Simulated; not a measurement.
Read the following structure.

```yaml
crystal:
  lattice:
    - [3.95762, 0.00000, 0.00000]
    - [0.00000, 3.95762, 0.00000]
    - [0.00000, 0.00000, 24.69748]
  atoms:
    - { symbol: Sb, position: [0.00000, 0.50000, 0.30367] }
    - { symbol: Cu, position: [0.50000, 0.00000, 0.31307] }
    - { symbol: Cu, position: [0.00000, 0.00000, 0.37767] }
    - { symbol: Cu, position: [0.50000, 0.50000, 0.37767] }
    - { symbol: Cu, position: [0.00000, 0.50000, 0.44227] }
    - { symbol: Sb, position: [0.50000, 0.00000, 0.45167] }
    - { symbol: Sb, position: [0.00000, 0.50000, 0.54833] }
    - { symbol: Cu, position: [0.50000, 0.00000, 0.55773] }
    - { symbol: Cu, position: [0.00000, 0.00000, 0.62233] }
    - { symbol: Cu, position: [0.50000, 0.50000, 0.62233] }
    - { symbol: Cu, position: [0.00000, 0.50000, 0.68693] }
    - { symbol: Sb, position: [0.50000, 0.00000, 0.69633] }
```

What would you see if this were drawn?

Answer. The structure is one of Cu$_{2}$Sb. Cell content 8 Cu, 4 Sb; Z = 4. The numbers of neighbours within bonding distance are Cu 8 to 12 (mean 10.2) and Sb 8 to 9 (mean 8.5).

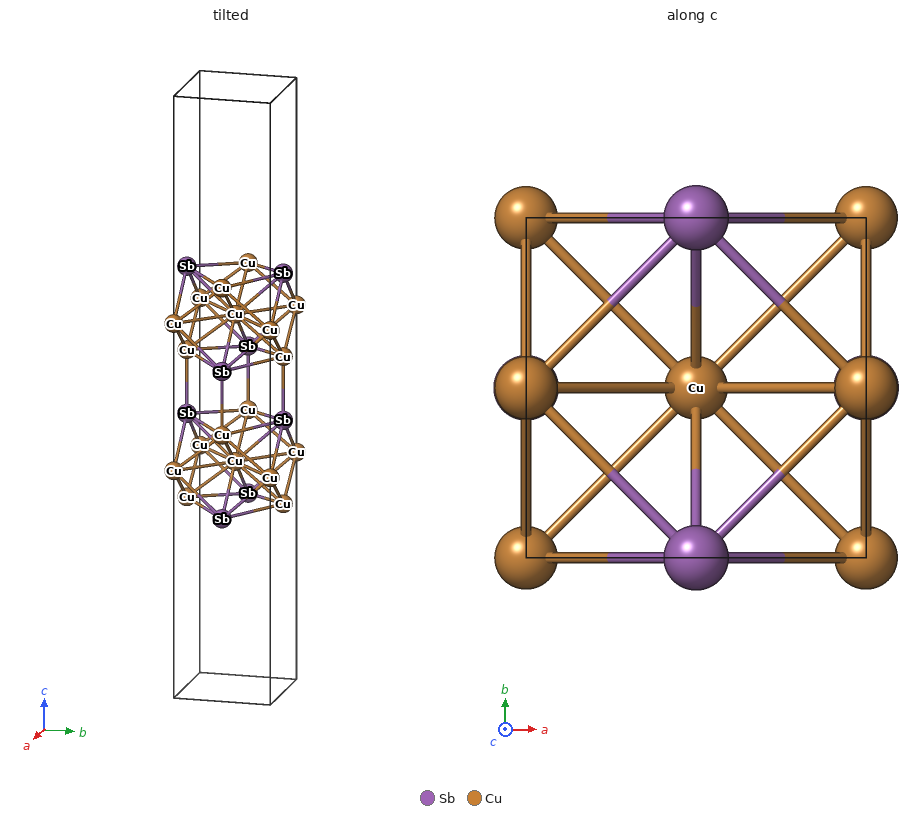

This ball-and-stick model is shown slightly off an axis and along the c axis. Lines trace the edges of the simulation cell.

Starting structure: a structure based on an entry of the Crystallography Open Database, from which, or from its relaxed cell, a slab was cut. Earlier steps of the study may have refined or changed the cell and positions. It went into a calculation with the program.

Cost: the PBEsol single point behind this (12 atoms in its input) took 92 s of wall time on one thread (processor not recorded). The program was a development build.
